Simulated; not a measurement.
InAg3: several calculations on one system

Part 1: Relaxation

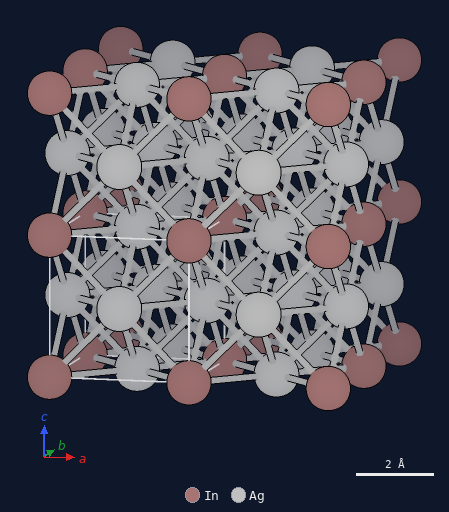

Solid InAg3 (set up in Pm-3m), before the relaxation. The picture is a ball-and-stick view of the cell of the calculation, repeated 2 × 2 × 2 with one cell outlined, seen slightly off an axis.

Case: relaxed at 90 GPa.

Computed with DFT r2SCAN, scalar-relativistic, plane waves, PAW.

The input:
```yaml
crystal:
  lattice:
    - [3.7389957548, 0.0, 0.0]
    - [0.0, 3.7389957548, 0.0]
    - [0.0, 0.0, 3.7389957548]
  atoms:
    - { symbol: In, position: [0.0, 0.0, 0.0] }
    - { symbol: Ag, position: [0.0, 0.5, 0.5] }
    - { symbol: Ag, position: [0.5, 0.0, 0.5] }
    - { symbol: Ag, position: [0.5, 0.5, 0.0] }
basis:
  ecutwfc: 500
kpoints:
  mp_grid: { grid: [12, 12, 12] }
hamiltonian:
  xc: r2scan
scf:
  occupations: { method: gaussian, width: 0.1 }
output:
  forces: true
  stress: true
  eigenvalues: true
relax:
  adjacent_minimum: "off"
  f_tol: 0.008
  max_steps: 50
  cell: { stress_tol: 0.08, p_target: 90.0 }
```

Run as
```bash
dft run input.yaml --threads 1 --pin off --max-ram 2560MiB --backend cpu --events-out ev --progress --plain --runs-dir out
```

Where does the relaxation end?

After 2 accepted moves (4 points after the start) the energy has risen by 0.475 eV per cell of the calculation. With the target pressure of 90 GPa, the enthalpy E + pV changes by −23.3 meV per cell of the calculation. All forces vanish by symmetry, so only the cell relaxes. The pressure goes from 81.72 to 89.99 GPa. The line search rejected the trial step at point 1 of the run, counted from 0. The SCF was repeated once at an unchanged geometry on a basis and grid sized afresh for the cell, which shifted the energy by 0.5 meV per cell of the calculation at most. No atom moves by more than 0.005 Å relative to the cell. The drawn cell changes as follows: a = b = c 3.739 → 3.718 Å (−0.6 %); the volume changes by −1.7 %. Some distances before and after: In1–Ag2 2.644 → 2.629 Å, Ag2–Ag3 2.644 → 2.629 Å. The space group stays Pm-3m (No. 221). Cost: 3.4 min on 1 thread of Arm Neoverse N1, on a shared host, peak memory 0.57 GiB.

Part 2: Relaxation

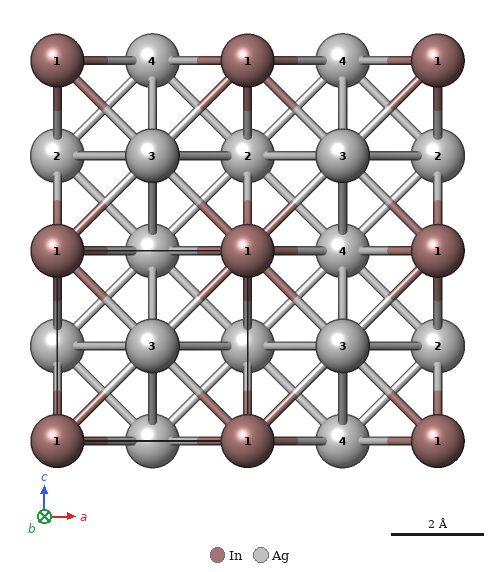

Starting structure of a crystal of InAg3 (set up in Pm-3m). A ball-and-stick model of the cell of the calculation, repeated 2 × 1 × 2 with one cell outlined, seen along the b axis.

Computed with an electronic-structure code, DFT r2SCAN, scalar-relativistic, plane waves, PAW.

Input file:
```yaml
crystal:
  lattice:
    - [4.144, 0.0, 0.0]
    - [0.0, 4.144, 0.0]
    - [0.0, 0.0, 4.144]
  atoms:
    - { symbol: In, position: [0.0, 0.0, 0.0] }
    - { symbol: Ag, position: [0.0, 0.5, 0.5] }
    - { symbol: Ag, position: [0.5, 0.0, 0.5] }
    - { symbol: Ag, position: [0.5, 0.5, 0.0] }
basis:
  ecutwfc: 500
kpoints:
  mp_grid: { grid: [10, 10, 10] }
hamiltonian:
  xc: r2scan
scf:
  occupations: { method: gaussian, width: 0.1 }
output:
  forces: true
  stress: true
  eigenvalues: true
relax:
  adjacent_minimum: "off"
  f_tol: 0.005
  max_steps: 80
  cell: { stress_tol: 0.05 }
```

Command:
```bash
dft run input.yaml --threads 1 --pin off --max-ram 2560MiB --backend cpu --events-out ev --progress --plain --runs-dir out
```

Question: Predict the outcome.

Answer: The energy falls by 19.7 meV per cell of the calculation in 2 accepted moves (4 points after the start). All forces vanish by symmetry, so only the cell relaxes. The pressure goes from 2.99 to 0.00 GPa. The line search rejected the trial step at point 1 of the run, counted from 0. The SCF was repeated once at an unchanged geometry on a basis and grid sized afresh for the cell, which shifted the energy by 1.2 meV per cell of the calculation at most. The atoms keep their places relative to the cell (all moves are under 0.005 Å). Cell: a = b = c 4.144 → 4.186 Å (+1.0 %). Volume +3.1 %. Some distances before and after: In1–Ag2 2.930 → 2.960 Å, Ag2–Ag3 2.930 → 2.960 Å. The space group stays Pm-3m (No. 221).

History of the run:

```csv
step,"E − E(0), meV/atom","pressure, GPa","volume, Å³/atom",note
0,0.00,2.99,17.791,
1,2.06,-2.92,19.004,rejected
2,-4.56,-0.25,18.385,
3,-4.62,-0.02,18.338,
4,-4.92,0.00,18.338,"same geometry, new basis"
```

After the run, drawn alike:

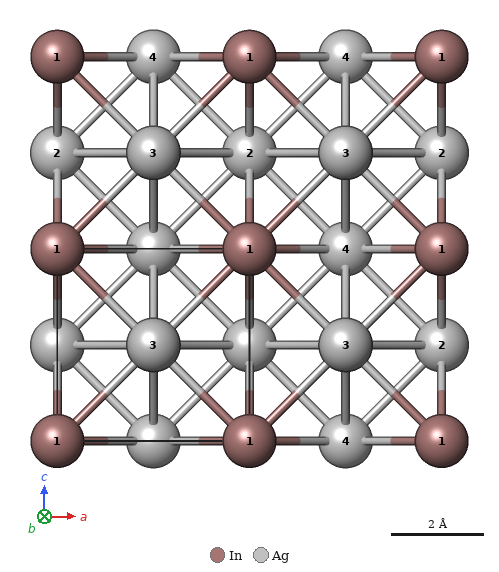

Part 3: Series

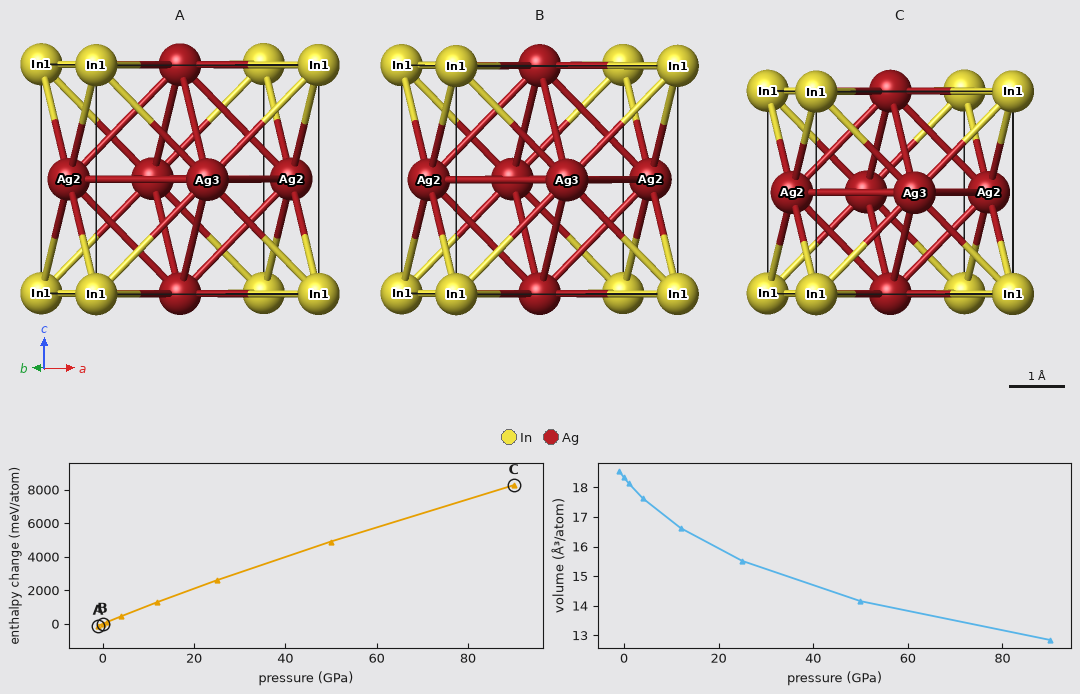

Members of a series of calculations on crystalline InAg$_{3}$ (set up in Pm-3m), marked on the first curve. The picture is a ball-and-stick view of the cell of the calculation, seen from a free direction.

These are results of DFT r2SCAN, scalar-relativistic, plane waves, PAW, not measurements. (plane-wave cutoff 500 eV; occupations gaussian; smearing width 0.1 eV; no spin polarisation) The k-mesh is chosen for each cell (10×10×10, 12×12×12).

### How does the crystal respond to pressure?

The structure is relaxed at several pressures. A (pressure −1.0 GPa): enthalpy change −115 meV/atom, volume 18.55 Å³ per atom. B (pressure 0.0 GPa): enthalpy change 0.0 meV/atom, volume 18.34 Å³ per atom. C (pressure 90.0 GPa): enthalpy change 8269 meV/atom, volume 12.85 Å³ per atom. The rest compares A with C. The drawn cell changes as follows: a = b = c 4.202 → 3.718 Å (−11.5 %); the volume changes by −30.7 %. Near-neighbour distances before and after: Ag–In 2.971 → 2.629 Å, Ag–Ag 2.971 → 2.629 Å.
